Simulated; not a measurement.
**Single-point calculation, with input and output: TaN (part 2 of 2)**

The same run, continued: TaN (slab, 30 atoms in the cell); DFT PBEsol, scalar-relativistic, plane waves, PAW, no spin polarisation; cutoff 420 eV, 8×7×1 k-mesh, Gaussian smearing of 0.1 eV. The structure derives from an entry of the Crystallography Open Database. It belongs to a series of runs on one base structure; here: (1 0 1) slab cut from the bulk.

**Output, continued**
```
  k-point 0: bands = ["-62.6956", "-62.3783", "-62.3197", "-62.2554", "-62.2260", "-62.2242", "-62.1987", "-62.1081", "-62.0780", "-62.0743", "-62.0555", "-61.9714", "-61.9638", "-61.9278", "-61.9225", "-29.5493", "-29.3830", "-29.2747", "-29.2119", "-29.1690", "-29.1525", "-29.1315", "-29.1212", "-29.0638", "-29.0453", "-28.9919", "-28.9531", "-28.9424", "-28.9067", "-28.8991", "-28.8667", "-28.8447", "-28.8093", "-28.8067", "-28.7883", "-28.7263", "-28.7210", "-28.6875", "-28.6618", "-28.6488",
      "-28.6410", "-28.6371", "-28.6215", "-28.6147", "-28.6004", "-28.5795", "-28.5685", "-28.5291", "-28.4994", "-28.4927", "-28.4826", "-28.4545", "-28.4409", "-28.4396", "-28.3739", "-28.3625", "-28.3613", "-28.2091", "-28.0490", "-27.8462", "-11.2219", "-10.4653", "-9.5942", "-9.2303", "-9.1784", "-8.9919", "-8.8863", "-8.8208", "-8.5173", "-8.4437", "-8.2401", "-7.9073", "-7.4108", "-7.2748", "-6.8109", "-2.9327", "-1.8283", "-1.3626", "-1.1045", "-1.0696",
      "-0.5494", "-0.4950", "-0.4496", "-0.4421", "-0.3443", "-0.3318", "-0.2982", "0.1539", "0.2588", "0.4205", "0.4356", "0.5725", "0.5966", "0.6894", "0.7546", "0.7899", "0.8432", "1.0787", "1.1213", "1.5248", "1.6801", "1.6904", "1.7554", "1.8970", "2.0727", "2.4151", "2.5179", "2.6109", "2.7040", "2.8436", "3.1067", "3.2093", "3.3533", "3.3990", "3.5150", "3.7278", "3.9133", "4.0685", "4.0804", "4.4857",
      "4.6271", "4.7053", "4.9111", "4.9115", "5.1074", "5.1821", "5.3394", "5.5426", "5.8163", "6.0101", "6.0596", "6.0936", "6.2164", "6.2310", "6.3621", "6.5769", "6.6973", "6.9354", "7.0450", "7.1338", "7.2684", "7.2816", "7.3385", "7.4416", "7.7099", "7.8094", "7.8847", "7.9279", "8.0203", "8.2097", "8.3494", "8.3512", "8.4059", "8.5952", "8.6057", "8.9040", "8.9689", "9.0816", "9.1849", "9.2190",
      "9.2296", "9.3564", "9.4534", "9.5732", "9.5828"]
  k-point 1: bands = ["-62.6956", "-62.3783", "-62.3194", "-62.2552", "-62.2266", "-62.2245", "-62.1981", "-62.1079", "-62.0784", "-62.0741", "-62.0554", "-61.9714", "-61.9641", "-61.9277", "-61.9225", "-29.5509", "-29.3905", "-29.2617", "-29.2222", "-29.1631", "-29.1532", "-29.1335", "-29.1202", "-29.0571", "-29.0483", "-28.9832", "-28.9637", "-28.9419", "-28.9134", "-28.8975", "-28.8675", "-28.8392", "-28.8014", "-28.8003", "-28.7817", "-28.7212", "-28.7130", "-28.6818", "-28.6816", "-28.6474",
      "-28.6405", "-28.6369", "-28.6251", "-28.6131", "-28.6003", "-28.5788", "-28.5785", "-28.5275", "-28.5028", "-28.4969", "-28.4815", "-28.4482", "-28.4424", "-28.4409", "-28.3749", "-28.3659", "-28.3648", "-28.2113", "-28.0496", "-27.8465", "-11.1307", "-10.3893", "-9.5442", "-9.2261", "-9.1839", "-9.1041", "-8.9318", "-8.8219", "-8.6213", "-8.4354", "-8.2445", "-7.9483", "-7.4058", "-7.2702", "-6.8647", "-2.7264", "-1.7396", "-1.4320", "-1.3338", "-0.9542",
      "-0.6944", "-0.6238", "-0.5184", "-0.3218", "-0.3022", "-0.1975", "-0.1466", "0.0642", "0.1020", "0.3923", "0.4208", "0.5634", "0.6053", "0.7284", "0.7986", "0.8548", "0.9792", "1.0754", "1.1816", "1.2333", "1.5367", "1.6606", "1.8176", "1.9080", "2.2793", "2.4990", "2.5267", "2.6704", "2.7065", "2.7874", "3.0188", "3.1032", "3.1899", "3.4215", "3.5089", "3.7041", "3.8773", "4.0197", "4.2148", "4.4200",
      "4.4985", "4.7511", "4.8048", "4.9527", "5.1193", "5.2033", "5.4139", "5.6295", "5.8939", "6.0137", "6.1018", "6.1627", "6.3461", "6.4319", "6.5088", "6.6680", "6.7089", "6.8130", "7.0775", "7.1296", "7.2305", "7.2438", "7.4217", "7.4655", "7.7206", "7.8598", "7.8918", "7.9973", "8.0713", "8.2204", "8.3513", "8.4264", "8.5427", "8.5977", "8.6385", "8.6816", "8.9769", "8.9893", "9.2730", "9.3169",
      "9.3578", "9.4279", "9.4411", "9.5454", "9.5586"]
  k-point 2: bands = ["-62.6956", "-62.3782", "-62.3188", "-62.2547", "-62.2286", "-62.2248", "-62.1969", "-62.1075", "-62.0794", "-62.0737", "-62.0552", "-61.9713", "-61.9648", "-61.9273", "-61.9225", "-29.5541", "-29.4023", "-29.2415", "-29.2380", "-29.1557", "-29.1463", "-29.1337", "-29.1207", "-29.0543", "-29.0370", "-28.9942", "-28.9702", "-28.9411", "-28.9253", "-28.8946", "-28.8693", "-28.8327", "-28.7903", "-28.7766", "-28.7744", "-28.7146", "-28.6960", "-28.6911", "-28.6681", "-28.6548",
      "-28.6491", "-28.6295", "-28.6257", "-28.6160", "-28.6038", "-28.5905", "-28.5761", "-28.5302", "-28.5113", "-28.5015", "-28.4888", "-28.4489", "-28.4419", "-28.4332", "-28.3817", "-28.3766", "-28.3701", "-28.2152", "-28.0504", "-27.8471", "-10.8747", "-10.1819", "-9.4479", "-9.3864", "-9.2204", "-9.1957", "-9.0642", "-8.8541", "-8.8242", "-8.4173", "-8.2548", "-8.0326", "-7.3946", "-7.2598", "-6.9776", "-2.2142", "-1.7265", "-1.5901", "-1.2290", "-1.0315",
      "-0.8504", "-0.8482", "-0.5398", "-0.3779", "-0.1567", "-0.0686", "-0.0579", "-0.0156", "0.1651", "0.3213", "0.3861", "0.4989", "0.5310", "0.6437", "0.7814", "0.9235", "1.0137", "1.0495", "1.2082", "1.2536", "1.4983", "1.6542", "1.7631", "1.9879", "2.2518", "2.3046", "2.5212", "2.6747", "2.6765", "2.7142", "3.0365", "3.1346", "3.1414", "3.3594", "3.5103", "3.5621", "3.9525", "4.0278", "4.2748", "4.3111",
      "4.5792", "4.6651", "4.7974", "5.1169", "5.1367", "5.3625", "5.3772", "5.6135", "5.9497", "6.1426", "6.2423", "6.3069", "6.4407", "6.5182", "6.6655", "6.7630", "6.8113", "6.8845", "7.1156", "7.1988", "7.3557", "7.4211", "7.4688", "7.6851", "7.6941", "7.8455", "7.8769", "7.9342", "8.1314", "8.3404", "8.4245", "8.4288", "8.6118", "8.6954", "8.8812", "8.9333", "8.9739", "9.1009", "9.1637", "9.3627",
      "9.4213", "9.4852", "9.5535", "9.6015", "9.6276"]
  k-point 28: bands = ["-62.6956", "-62.3781", "-62.3151", "-62.2579", "-62.2250", "-62.2173", "-62.2082", "-62.1070", "-62.0768", "-62.0748", "-62.0552", "-61.9736", "-61.9568", "-61.9354", "-61.9227", "-29.5567", "-29.3649", "-29.2936", "-29.2400", "-29.1626", "-29.1507", "-29.1420", "-29.0868", "-29.0530", "-29.0378", "-28.9694", "-28.9532", "-28.9276", "-28.9074", "-28.8896", "-28.8600", "-28.8337", "-28.8182", "-28.7921", "-28.7562", "-28.7209", "-28.7002", "-28.6864", "-28.6759", "-28.6662",
      "-28.6532", "-28.6431", "-28.6292", "-28.6258", "-28.5987", "-28.5784", "-28.5642", "-28.5303", "-28.5144", "-28.5083", "-28.4957", "-28.4700", "-28.4401", "-28.4282", "-28.3899", "-28.3818", "-28.3722", "-28.2109", "-28.0493", "-27.8477", "-10.3437", "-9.9101", "-9.5343", "-9.4310", "-9.2516", "-9.2091", "-9.0856", "-8.9843", "-8.8423", "-8.4822", "-7.9848", "-7.9457", "-7.8343", "-7.6619", "-6.7343", "-1.7586", "-1.4856", "-1.3741", "-1.1744", "-1.0659",
      "-0.9688", "-0.8133", "-0.6657", "-0.4685", "-0.3309", "-0.1260", "-0.0566", "0.1111", "0.2937", "0.3568", "0.4921", "0.5994", "0.6576", "0.7171", "0.8170", "0.8648", "0.9518", "1.0073", "1.1774", "1.3004", "1.4144", "1.4753", "1.5618", "1.7784", "1.8926", "2.0485", "2.1177", "2.2626", "2.3920", "2.4933", "2.6169", "2.7589", "2.8659", "3.0013", "3.1331", "3.3348", "3.4645", "3.6722", "3.8562", "4.0117",
      "4.2795", "4.6452", "4.7724", "5.0052", "5.0344", "5.3916", "5.4696", "5.6428", "5.8906", "5.9613", "6.1655", "6.2626", "6.3338", "6.4614", "6.5605", "6.9939", "7.0624", "7.2056", "7.2757", "7.3289", "7.5348", "7.6648", "7.7545", "8.0269", "8.0681", "8.1971", "8.3199", "8.3850", "8.4848", "8.6113", "8.7082", "8.8060", "8.8839", "9.0067", "9.0720", "9.1566", "9.2172", "9.2844", "9.3598", "9.4239",
      "9.5599", "9.6857", "9.6972", "9.7278", "9.7893"]
```

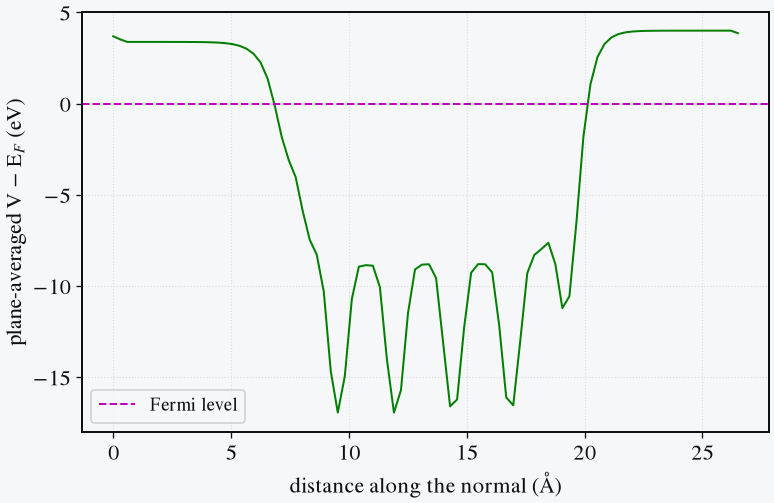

Figure 1. Plane average of the electrostatic potential energy of an electron across the cell, from the Fermi level. The vacuum level lies 4.00 eV above the Fermi level on the upper side and 3.38 eV on the lower.

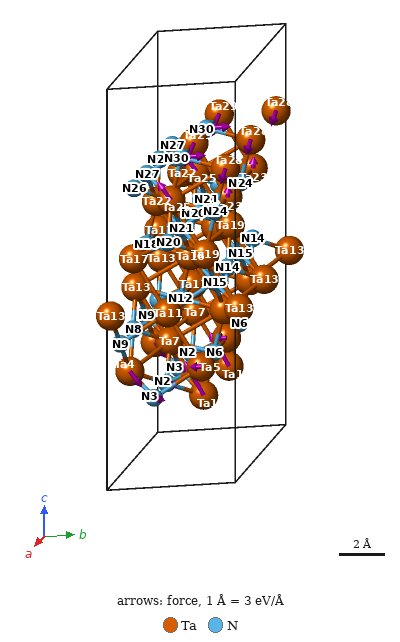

Figure 2. Forces on the atoms as pink arrows (ball-and-stick view of the 2 × 1 repeat of the cell, with the vacuum cut short, seen slightly off an axis; atoms are numbered from 1 in the order of the input); the smallest are left out. The largest act on Ta1 (5.40 eV/Å); Ta29 (3.81 eV/Å); N30 (3.48 eV/Å); Ta25 (3.20 eV/Å), among others. The geometry is not a stationary point of this energy.

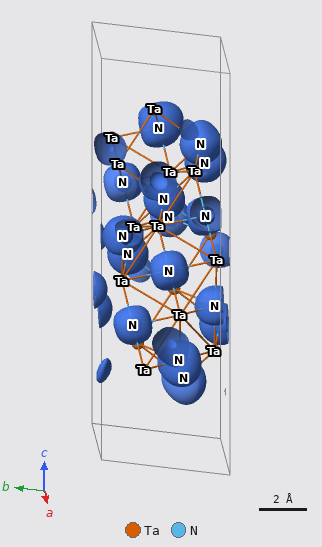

Figure 3. Isosurface of the electron localisation function at 0.65 (blue), seen at an oblique angle. Only the valence region is drawn (cores and ρ < 0.01 e/Å³ removed). Sticks mark near contacts. Values along the shortest contacts: Ta–N (2.09 Å): the ELF is about 0.25 at the midpoint; no shared pair; the contact is polar. Ta–Ta (2.90 Å): the ELF is about 0.50 at the midpoint; no localised pair between them. The fields are those of the smooth PAW valence density.

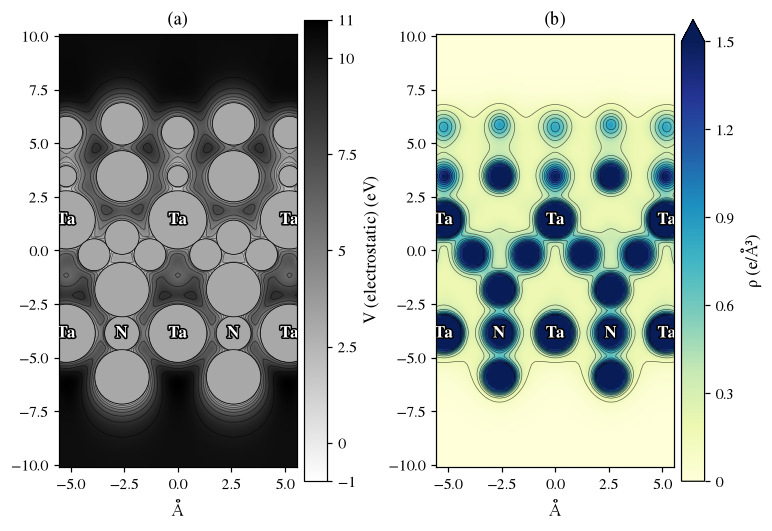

Figure 4. (a) electrostatic potential (local pseudopotential plus Hartree) felt by an electron; (b) valence charge density (pseudo) on the (010) plane of the calculation cell, a cut from vacuum to vacuum. Grey discs, where drawn, cover atomic cores. The density dies away to nearly zero in the vacuum.

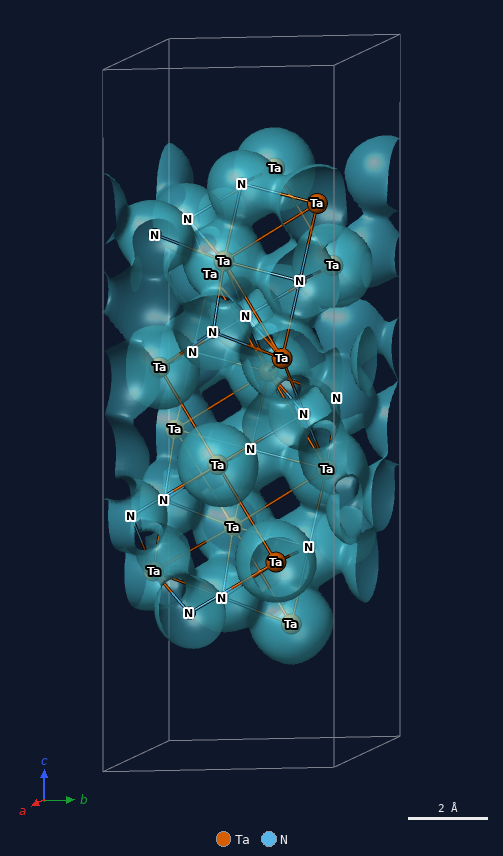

Figure 5. Isosurface of the valence electron density at 0.5 e/Å³ (cyan), seen slightly off an axis. Sticks mark near contacts. At this value the density is joined into sheets; it holds about 80 % of the electrons treated as valence (semicore included). It is pinched off along the Ta–Ta (2.90 Å) and Ta–Ta (3.01 Å) contacts. On the grid the lowest density along these lines, outside the cores, is 0.73 e/Å³ (Ta–N, 2.09 Å), 0.36 e/Å³ (Ta–Ta, 2.90 Å) and 0.27 e/Å³ (Ta–Ta, 3.01 Å).

The PBEsol single point behind this (30 atoms in its input) took 3.6 min (wall time) on 4 threads of Arm Neoverse V2, with a peak memory of 4 GiB. Launch command: `dft run input.yaml --threads 4 --pin off --max-ram 10240MiB --backend cpu --events-out ev --progress --plain --runs-dir out`. The host was shared, so the time is rough. The program was a development build.
